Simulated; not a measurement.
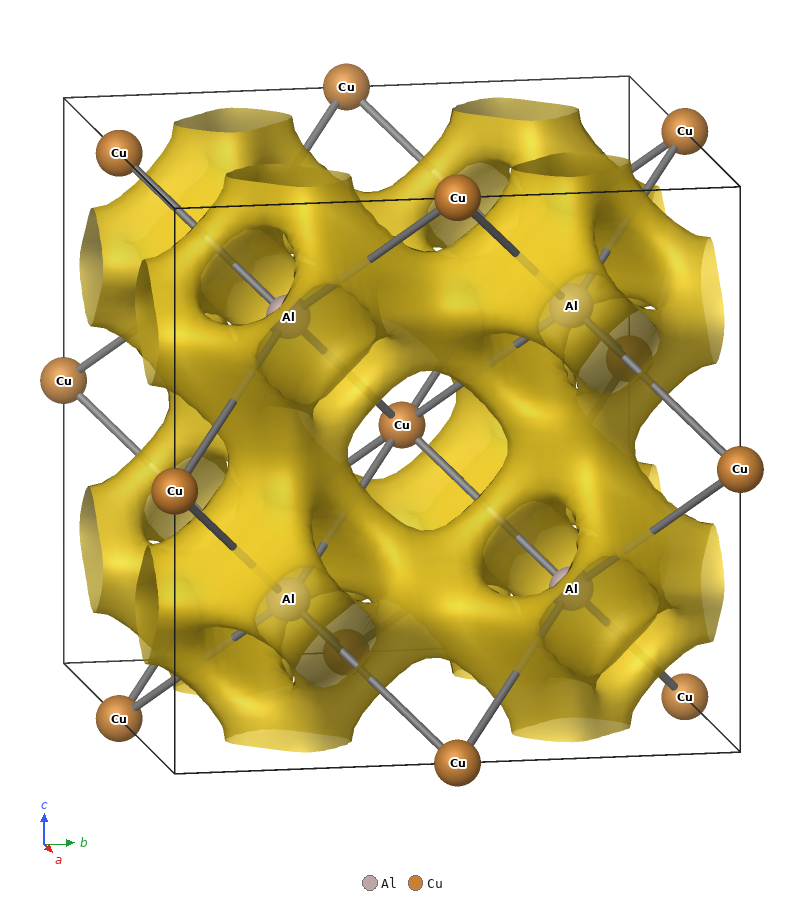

Figure. Al₂Cu. Isosurface of the electron localisation function at 0.55 (yellow), seen slightly off an axis. Core shells and regions of very low density are left out. Sticks mark near contacts.

Space group Fm-3m; a cell that goes back to a database of computed crystals (as listed there, or changed since), not necessarily the ambient phase; computed without spin polarisation.

Computed with an electronic-structure code, DFT LDA, scalar-relativistic, plane waves, PAW.

Core electrons are frozen (PAW), and the valence fields are smoothed inside the atomic spheres.

```
CELL_PARAMETERS angstrom
4.00959 4.00959 0.00000
-4.00959 4.00959 0.00000
0.00000 0.00000 5.67022
ATOMIC_POSITIONS crystal
Al 0.25000 0.25000 0.25000
Al 0.25000 0.75000 0.75000
Al 0.75000 0.75000 0.25000
Al 0.75000 0.25000 0.75000
Al 0.25000 0.75000 0.25000
Al 0.25000 0.25000 0.75000
Al 0.75000 0.25000 0.25000
Al 0.75000 0.75000 0.75000
Cu 0.00000 0.50000 0.00000
Cu 0.00000 0.00000 0.50000
Cu 0.50000 0.00000 0.00000
Cu 0.50000 0.50000 0.50000
```

Q: Identify the bonds, lone pairs and shells in this picture.

A: The ELF exceeds this value in one network that runs through the whole crystal, counted in one cell of 12 atoms. Any copies at cell faces, edges or corners count once. Profiles from the grid: Al–Cu (2.46 Å): the ELF peaks at about 0.70 between the atoms.

Q: Does the calculation give a band gap?

A: It is gapless in this calculation (a metal or semimetal).

Time and hardware: the LDA cell relaxation behind this (3 atoms in its input) took 31 s on one thread of Intel Xeon 6975P-C (Granite Rapids), with a peak memory of 0.5 GiB. The command was `dft run input.yaml --threads 1 --pin off --max-ram 2560MiB --backend cpu --events-out ev --progress --plain --runs-dir out`. The host was shared, so the time is rough. The program was a development build.
